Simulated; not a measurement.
## Geometry relaxation of Mo (part 2 of 3)

The same run, continued: Mo (slab, 27 atoms in the cell); DFT PBE+D3(BJ), scalar-relativistic, plane waves, PAW, no spin polarisation; cutoff 420 eV, 3×3×1 k-mesh, Gaussian smearing of 0.1 eV. The structure derives from an entry of the Crystallography Open Database. The input holds or restrains some coordinates. It belongs to a series of runs on one base structure; here: clean slab, lower planes held.

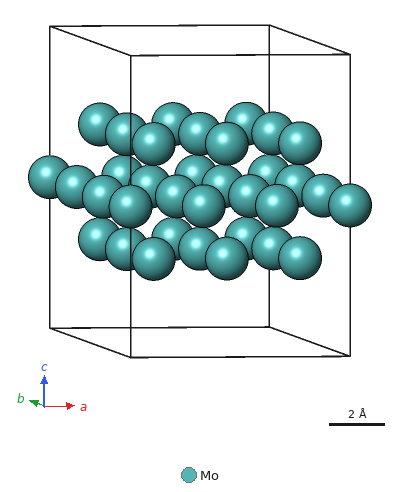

Fig. 1: The geometry at step 4 of the log (spheres-only view of the cell of the calculation, with the vacuum cut short, seen slightly off an axis).

The program's output, continued
```
SCF iter   1: F=—  HF=-133802.865396 eV  |F-HF|=—  |Δ(HF+E_count)|=         —  Δρ=4.78e-3  dr2=1.16e0  ethr=2.87e-4  p=0.013 e·Å  D=1.90e-3 V/Å  ΔV_dip=-0.04 eV  dr2_dipole=2.28e-1  V_vac-E_F(+/−)=4.64/4.68 eV  ⟨swp⟩=1.5  Hψ=2515  notcnv=0  defer=100
efield: sawtooth ramp at fractional position 0.9800 (handed on by an earlier solve), width 0.0400; the density the first Hamiltonian is built on has a dipole p = 0.013 e·Å; the dipole correction subtracts the counter field D = 1.90e-3 V/Å, which shifts the + side's vacuum level by -0.04 eV against the − side's; the planar-averaged density in the ramp window peaks in size at 4.7e-6 e/Å³
preconditioner: auto → LDOS  [metal: Δε(μ)=0.057 eV  Ē_g=3.727 eV  σ=0.100 eV  W_gap=0.31  n_scr=228 (ndim 8)  ℏωp=13.2 eV  f_vac=0.584  D(μ)=27.72/eV (n_scr^D=158)  β→1.0]
SCF iter   2: F=—  HF=-133802.828486 eV  |F-HF|=—  |Δ(HF+E_count)|=   3.69e-2  Δρ=2.03e-3  dr2=1.49e-1  ethr=2.87e-4  p=-0.011 e·Å  D=-1.59e-3 V/Å  ΔV_dip=0.03 eV  dr2_dipole=1.10e-3  V_vac-E_F(+/−)=4.72/4.69 eV  ⟨swp⟩=2.0  Hψ=1153  notcnv=0  defer=100
SCF iter   3: F=—  HF=-133802.817745 eV  |F-HF|=—  |Δ(HF+E_count)|=   1.07e-2  Δρ=1.00e-3  dr2=4.32e-2  ethr=3.95e-5  p=0.003 e·Å  D=4.43e-4 V/Å  ΔV_dip=-0.01 eV  dr2_dipole=4.27e-3  V_vac-E_F(+/−)=4.68/4.69 eV  ⟨swp⟩=3.0  Hψ=1726  notcnv=0  defer=100
SCF iter   4: F=—  HF=-133802.812985 eV  |F-HF|=—  |Δ(HF+E_count)|=   4.76e-3  Δρ=3.47e-4  dr2=6.15e-3  ethr=1.14e-5  p=0.000 e·Å  D=3.09e-6 V/Å  ΔV_dip=-0.00 eV  dr2_dipole=5.80e-4  V_vac-E_F(+/−)=4.69/4.69 eV  ⟨swp⟩=2.2  Hψ=1151  notcnv=0  defer=100
SCF iter   5: F=—  HF=-133802.814629 eV  |F-HF|=—  |Δ(HF+E_count)|=   1.64e-3  Δρ=8.03e-5  dr2=3.31e-4  ethr=1.63e-6  p=0.002 e·Å  D=3.14e-4 V/Å  ΔV_dip=-0.01 eV  dr2_dipole=8.16e-5  V_vac-E_F(+/−)=4.68/4.69 eV  ⟨swp⟩=2.0  Hψ=1261  notcnv=0  defer=100
SCF iter   6: F=—  HF=-133802.814642 eV  |F-HF|=—  |Δ(HF+E_count)|=   1.22e-5  Δρ=2.48e-5  dr2=1.66e-5  ethr=8.76e-8  p=0.003 e·Å  D=3.83e-4 V/Å  ΔV_dip=-0.01 eV  dr2_dipole=7.74e-8  V_vac-E_F(+/−)=4.68/4.69 eV  ⟨swp⟩=2.2  Hψ=1236  notcnv=0  defer=100
SCF iter   7: F=-133802.814645 eV  HF=-133802.814645 eV  |F-HF|=6.33e-7  |Δ(HF+E_count)|=   3.06e-6  Δρ=7.89e-6  dr2=9.89e-7  ethr=2.81e-9  p=0.003 e·Å  D=4.69e-4 V/Å  ΔV_dip=-0.01 eV  dr2_dipole=5.05e-8  V_vac-E_F(+/−)=4.68/4.69 eV  ⟨swp⟩=24.2  Hψ=9659  notcnv=0
SCF 3 converged in 7 iterations: F = -133802.814645 eV  dr2 = 9.89e-7
  Residual-converged pass: ⟨swp⟩=1.0  Hψ=924  notcnv=0  max |occ|·‖R‖ = 6.9e-9 eV (tolerance 1.0e-8 eV)  dr2=9.89e-7  dr2_onsite=5.25e-9  max |Δocc| = 1.4e-10
relax step   3: F+E_penalty+E_count = -133802.81464520 eV  Δ(F+E_penalty+E_count) = -1.027e-1 eV  max|allowed force component| = 4.607e-2 eV/Å  Δτ_max = 0.0633 Å  (7 SCF iters, dr2 threshold 1.06e-5 eV, accepted)
SCF iter   1: F=—  HF=-133802.813697 eV  |F-HF|=—  |Δ(HF+E_count)|=         —  Δρ=2.67e-4  dr2=2.50e-3  ethr=8.84e-6  p=0.003 e·Å  D=4.69e-4 V/Å  ΔV_dip=-0.01 eV  dr2_dipole=5.17e-5  V_vac-E_F(+/−)=4.68/4.69 eV  ⟨swp⟩=2.0  Hψ=1400  notcnv=0  defer=2
efield: sawtooth ramp at fractional position 0.9800 (handed on by an earlier solve), width 0.0400; the density the first Hamiltonian is built on has a dipole p = 0.003 e·Å; the dipole correction subtracts the counter field D = 4.69e-4 V/Å, which shifts the + side's vacuum level by -0.01 eV against the − side's; the planar-averaged density in the ramp window peaks in size at 4.8e-6 e/Å³
preconditioner: auto → LDOS  [insulator: Δε(μ)=0.110 eV  Ē_g=3.725 eV  σ=0.100 eV  W_gap=0.51  n_scr=228 (ndim 8)  ℏωp=13.2 eV  f_vac=0.584  D(μ)=29.70/eV (n_scr^D=190)  ε∞_Penn≈13.6  β→1.0]
SCF iter   2: F=—  HF=-133802.813593 eV  |F-HF|=—  |Δ(HF+E_count)|=   1.03e-4  Δρ=1.47e-4  dr2=8.31e-4  ethr=6.62e-7  p=-0.001 e·Å  D=-2.12e-4 V/Å  ΔV_dip=0.00 eV  dr2_dipole=2.45e-7  V_vac-E_F(+/−)=4.69/4.69 eV  ⟨swp⟩=2.2  Hψ=1376  notcnv=0  defer=1
SCF iter   3: F=—  HF=-133802.813533 eV  |F-HF|=—  |Δ(HF+E_count)|=   6.05e-5  Δρ=5.44e-5  dr2=1.26e-4  ethr=2.20e-7  p=0.001 e·Å  D=9.42e-5 V/Å  ΔV_dip=-0.00 eV  dr2_dipole=1.79e-7  V_vac-E_F(+/−)=4.69/4.69 eV  ⟨swp⟩=3.0  Hψ=1589  notcnv=0  defer=1
SCF iter   4: F=—  HF=-133802.813502 eV  |F-HF|=—  |Δ(HF+E_count)|=   3.09e-5  Δρ=1.48e-5  dr2=6.86e-6  ethr=3.32e-8  p=0.000 e·Å  D=1.94e-5 V/Å  ΔV_dip=-0.00 eV  dr2_dipole=1.45e-7  V_vac-E_F(+/−)=4.69/4.69 eV  ⟨swp⟩=3.0  Hψ=1349  notcnv=0  defer=1
SCF iter   5: F=—  HF=-133802.815559 eV  |F-HF|=—  |Δ(HF+E_count)|=   2.06e-3  Δρ=3.70e-6  dr2=1.81e-7  ethr=1.81e-9  p=0.000 e·Å  D=9.63e-6 V/Å  ΔV_dip=-0.00 eV  dr2_dipole=1.20e-9  V_vac-E_F(+/−)=4.69/4.69 eV  ⟨swp⟩=2.2  Hψ=1409  notcnv=0  defer=1
SCF iter   6: F=-133802.815559 eV  HF=-133802.815559 eV  |F-HF|=5.88e-8  |Δ(HF+E_count)|=   5.65e-7  Δρ=1.07e-6  dr2=2.25e-8  ethr=2.65e-11  p=0.000 e·Å  D=8.49e-6 V/Å  ΔV_dip=-0.00 eV  dr2_dipole=3.64e-11  V_vac-E_F(+/−)=4.69/4.69 eV  ⟨swp⟩=18.0  Hψ=7831  notcnv=0
SCF 4 converged in 6 iterations: F = -133802.815559 eV  dr2 = 2.25e-8
relax step   4: F+E_penalty+E_count = -133802.81555913 eV  Δ(F+E_penalty+E_count) = -9.139e-4 eV  max|allowed force component| = 7.624e-4 eV/Å  Δτ_max = 0.0030 Å  (6 SCF iters, accepted)
WARN: The output density's exchange-correlation potential varies sharply where the density is thin. Do not read a vacuum level from v_tot or v_xc, or from such a field of the output density. On a cell that repeats whose density bears no net charge and no dipole along the vacuum's axis use v_es (v_loc + v_h of the components); under efield.dipole_correction with no amplitude use v_es + v_field, which holds any external_charges[].barrier, or the levels of the report's work_function block, which leave it out; under a non-zero efield.amplitude the vacuum is tilted and has no level; on a cell that repeats and bears such a dipole with no correction it is tilted too, and efield.dipole_correction with no amplitude gives each side of its ramp a level where efield: is served; in a cell that repeats whose density bears a net charge (total_charge, or a fill off its count) it is curved and has none; of a slab under crystal.periodic whose density bears no net charge use v_es, which has a level on each side, short of where the two are joined; of another it falls or rises all the way out and has none; of a slab beside external_charges read slab_vacuum_level instead, which it has where they leave it neutral. The grid or the basis barely resolves most such structure, and the values can differ between equally converged runs; as a rule a tighter scf.convergence.dr2_threshold does not remove it. Where the density itself ripples (under the LDA too) a higher basis.ecutwfc lessens it. The files hold the spikes' plane waves up to the density's cutoff. Files: v_tot_of_output_density and the like, and their columns of v_z.tsv (output.write_potential); v_xc_of_output_density and the like, and their columns of v_comp_z.tsv (output.write_potential_components). Measured: with its Gaussian average of σ = 0.25 Å subtracted twice, the exchange-correlation potential is over 0.1 eV at 2061 of the grid points where the equally averaged density (valence and model cores) is under 1e-3 e/Å³, and 0.246 eV at the most among them, at an averaged density of 2.3e-8 e/Å³. See output.write_potential in the manual, Limitations
SCF converged after 6 iterations
Free energy (F): -133802.815559 eV
Harris-Foulkes:  -133802.815559 eV  (|F-HF|=5.88e-8)
Internal energy: -133802.666720 eV  (E = F + TS)
E sigma→0 (E₀):  -133802.741139 eV
Entropy (-TS):   -0.148840 eV (-5.513 meV/atom)
Fermi energy:    3.934239 eV
Dipole field:    D = 0.000012 V/Å  (p = 0.000082 e·Å, saw-weighted, corrected)
Work function:   Φ+ = 4.6866 eV   Φ− = 4.6869 eV
Levels:          The Fermi level and band energies are counted from a zero that moves with the ramp; work functions are not
--- Per-component energies (eV) ---
  E_band       = -7891.402987
  E_kinetic    = 11891.562002
  E_local      = -361158.101012  (includes V_loc(G=0)·N_el)
  E_nonlocal   = 3877.319625
  E_hartree    = 173773.881809
  E_xc         = -4933.237998
  E_vxc        = -6154.451692  (∫ρ·V_xc dr)
  E_paw        = -86440.261007  (= ΣΔE_a)
  E_vpaw       = -3895.538026  (= ΣTr[D̂ρ^β])
  E_aug_tail   = 0.001207  (compensation charges beyond the density's cutoff)
  E_efield     = 0.000000  (sawtooth field / dipole correction)
  E_vefield    = 0.000286  (∫n·V_field dr)
  E_ewald      = 129199.103449
  E_disp       = -12.934794  (pairwise vdW)
  E_smearing   = -0.148840  (= −TS)
  E_closure    = -0.000000  (closes the sum)
  Σ components = -133802.815559   (vs F -133802.815559, Δ=0.00e0)
--- Forces (eV/Å), atoms counted from 1 ---
  atom   1  Mo    -0.00000000     0.00000000     0.00068052
  atom   2  Mo    -0.00000000     0.00000000     0.00068052
  atom   3  Mo    -0.00000000     0.00000000     0.00068052
  atom   4  Mo     0.00000000     0.00000000     0.00068052
  atom   5  Mo     0.00000000     0.00000000     0.00068052
  atom   6  Mo     0.00000000     0.00000000     0.00068052
  atom   7  Mo    -0.00000000     0.00000000     0.00068052
  atom   8  Mo    -0.00000000     0.00000000     0.00068052
  atom   9  Mo    -0.00000000     0.00000000     0.00068052
  atom  10  Mo     0.00000000    -0.00000000    -0.00076238
  atom  11  Mo     0.00000000    -0.00000000    -0.00076238
  atom  12  Mo     0.00000000    -0.00000000    -0.00076238
  atom  13  Mo     0.00000000    -0.00000000    -0.00076238
  atom  14  Mo     0.00000000    -0.00000000    -0.00076238
  atom  15  Mo     0.00000000    -0.00000000    -0.00076238
  atom  16  Mo    -0.00000000    -0.00000000    -0.00076238
  atom  17  Mo     0.00000000    -0.00000000    -0.00076238
  atom  18  Mo    -0.00000000    -0.00000000    -0.00076238
  atom  19  Mo    -0.00000000     0.00000000     0.00007778
  atom  20  Mo     0.00000000     0.00000000     0.00007778
  atom  21  Mo    -0.00000000     0.00000000     0.00007778
  atom  22  Mo    -0.00000000     0.00000000     0.00007778
  atom  23  Mo    -0.00000000     0.00000000     0.00007778
  atom  24  Mo     0.00000000     0.00000000     0.00007778
  atom  25  Mo    -0.00000000     0.00000000     0.00007778
  atom  26  Mo     0.00000000     0.00000000     0.00007778
  atom  27  Mo     0.00000000     0.00000000     0.00007778
  max |Σ_I F_I| component: 3.67e-5 eV/Å
--- Band table (eV) ---
  k-point 0: bands = ["-57.3374", "-57.1955", "-57.1955", "-57.1955", "-57.1955", "-57.1378", "-57.1378", "-57.0935", "-57.0935", "-57.0094", "-56.9606", "-56.9028", "-56.9028", "-56.9028", "-56.9028", "-56.8889", "-56.8889", "-56.8889", "-56.8889", "-56.8293", "-56.8293", "-56.8120", "-56.8120", "-56.8081", "-56.8081", "-56.7977", "-56.7977", "-31.8778", "-31.8245", "-31.8245", "-31.8245", "-31.8245", "-31.7298", "-31.7298", "-31.7169", "-31.7169", "-31.7119", "-31.7119", "-31.7119", "-31.7119",
      "-31.6899", "-31.6899", "-31.5939", "-31.5939", "-31.5523", "-31.5523", "-31.4082", "-31.4082", "-31.2819", "-31.2819", "-31.2790", "-31.2790", "-31.2647", "-31.2647", "-31.2647", "-31.2647", "-31.2437", "-31.2437", "-31.2222", "-31.2222", "-31.1909", "-31.1646", "-31.1646", "-31.1646", "-31.1646", "-31.1063", "-31.1063", "-31.0231", "-31.0231", "-31.0151", "-31.0151", "-31.0151", "-31.0151", "-31.0014", "-31.0014", "-30.9998", "-30.9173", "-30.9173", "-30.8024", "-30.8024",
      "-30.7851", "-30.7851", "-30.7851", "-30.7851", "-30.7749", "-30.7749", "-30.7114", "-30.7114", "-30.7072", "-30.7072", "-30.7072", "-30.7072", "-30.6900", "-30.6581", "-30.6216", "-30.6216", "-30.5311", "-30.4548", "-30.4548", "-30.4548", "-30.4548", "-30.4352", "-30.4089", "-30.4089", "-30.4089", "-30.4089", "-30.3525", "-30.3523", "-2.5597", "-1.2028", "-0.9296", "-0.8602", "-0.8602", "-0.8602", "-0.8602", "-0.7002", "-0.7002", "-0.3742", "-0.3742", "-0.3742",
      "-0.3742", "-0.3283", "-0.3283", "-0.2617", "-0.2617", "0.0187", "0.0187", "0.2338", "0.2338", "0.2338", "0.2338", "0.3077", "0.3077", "0.5505", "0.5505", "0.6369", "0.6878", "0.6878", "0.7220", "0.7220", "1.0930", "1.0930", "1.0930", "1.0930", "1.1495", "1.1495", "1.1495", "1.1495", "1.2811", "1.2811", "1.2844", "1.2844", "1.5120", "1.5120", "1.7179", "1.9436", "1.9436", "1.9684", "1.9684", "1.9684",
      "1.9684", "1.9795", "1.9795", "1.9795", "1.9795", "2.4254", "2.4254", "2.4283", "2.5456", "2.6559", "3.1126", "3.2104", "3.2104", "3.2104", "3.2104", "3.3349", "3.3349", "3.4069", "3.4069", "3.6210", "3.6210", "3.7128", "3.8600", "3.8600", "3.8747", "3.8747", "3.8747", "3.8747", "3.8835", "3.8835", "4.3968", "4.3968", "4.4485", "4.4485", "4.9457", "4.9457", "5.1728", "5.1728", "5.1728", "5.1728",
      "5.2411", "5.2618", "5.2718", "5.2718", "5.2762", "5.2762", "5.3637", "5.3637", "5.3637", "5.3637", "5.4292", "5.4292", "5.4864", "5.4898", "5.5327", "5.5327", "5.5327", "5.5327", "5.6536", "5.7322", "5.7322", "5.7322", "5.7322", "5.7564", "5.7564", "5.8746", "5.9464"]
  k-point 1: bands = ["-57.3160", "-57.2607", "-57.1993", "-57.1764", "-57.1665", "-57.1513", "-57.1260", "-57.1015", "-57.0840", "-56.9929", "-56.9509", "-56.9490", "-56.9202", "-56.8964", "-56.8837", "-56.8798", "-56.8719", "-56.8711", "-56.8696", "-56.8675", "-56.8482", "-56.8479", "-56.8361", "-56.7997", "-56.7929", "-56.7787", "-56.7746", "-32.0321", "-31.8849", "-31.8813", "-31.8596", "-31.8400", "-31.8188", "-31.7908", "-31.7506", "-31.7255", "-31.6969", "-31.6890", "-31.6528", "-31.6304",
      "-31.6264", "-31.6247", "-31.5724", "-31.5653", "-31.5379", "-31.5180", "-31.4902", "-31.4065", "-31.3919", "-31.3806", "-31.3502", "-31.3267", "-31.3202", "-31.2880", "-31.2792", "-31.2408", "-31.2082", "-31.1675", "-31.1641", "-31.1114", "-31.1089", "-31.1015", "-31.0627", "-31.0573", "-31.0437", "-31.0367", "-31.0306", "-31.0251", "-31.0238", "-30.9869", "-30.9832", "-30.9815", "-30.9792", "-30.9777", "-30.9688", "-30.9416", "-30.9134", "-30.8917", "-30.8899", "-30.8439",
      "-30.8158", "-30.8065", "-30.7833", "-30.7546", "-30.7507", "-30.7507", "-30.7280", "-30.7243", "-30.7208", "-30.6883", "-30.6744", "-30.6670", "-30.6632", "-30.6398", "-30.6287", "-30.6206", "-30.5990", "-30.5317", "-30.5309", "-30.5164", "-30.5079", "-30.4973", "-30.4747", "-30.4267", "-30.4177", "-30.4069", "-30.4044", "-30.3936", "-2.1690", "-1.2914", "-0.9936", "-0.8267", "-0.7620", "-0.7488", "-0.6002", "-0.5508", "-0.5470", "-0.5344", "-0.5066", "-0.3175",
      "-0.3089", "-0.2987", "-0.1792", "-0.0738", "-0.0488", "-0.0393", "0.0542", "0.1107", "0.1378", "0.1779", "0.1969", "0.2943", "0.4200", "0.5743", "0.7330", "0.7488", "0.7633", "0.7926", "0.8945", "0.9018", "0.9273", "0.9601", "0.9672", "1.0613", "1.1140", "1.1226", "1.1317", "1.1720", "1.1806", "1.2276", "1.4152", "1.4301", "1.4545", "1.4805", "1.5090", "1.5157", "1.5160", "1.7740", "1.8811", "1.9239",
      "2.0119", "2.0977", "2.2469", "2.3071", "2.3615", "2.4153", "2.5330", "2.6629", "2.6673", "2.6853", "2.7579", "2.7886", "2.7994", "2.8336", "2.9221", "2.9384", "3.0302", "3.2914", "3.3092", "3.3225", "3.5204", "3.5550", "3.6067", "3.6165", "3.7060", "3.7442", "3.8433", "3.8725", "4.0441", "4.0782", "4.1355", "4.1520", "4.3582", "4.4686", "4.5005", "4.5277", "4.5615", "4.5787", "4.7649", "4.8573",
      "4.8787", "4.9007", "5.0788", "5.1244", "5.1322", "5.1460", "5.1744", "5.1813", "5.2013", "5.2855", "5.3439", "5.3907", "5.3983", "5.4100", "5.5483", "5.5799", "5.6176", "5.6412", "5.6979", "5.6998", "5.7363", "5.7487", "5.7499", "5.7630", "5.8456", "5.9504", "6.0434"]
```

A run of the PBE+D3(BJ) relaxation behind this (27 atoms in its input) took 68 s (wall time) on 8 threads of Intel Xeon Platinum 8488C (Sapphire Rapids), with a peak memory of 4.7 GiB. Command: `dft run input.yaml --threads 8 --pin off --max-ram 20480MiB --backend cpu --events-out ev --progress --plain --runs-dir out`. The host was shared, so the time is rough. The program was a development build.
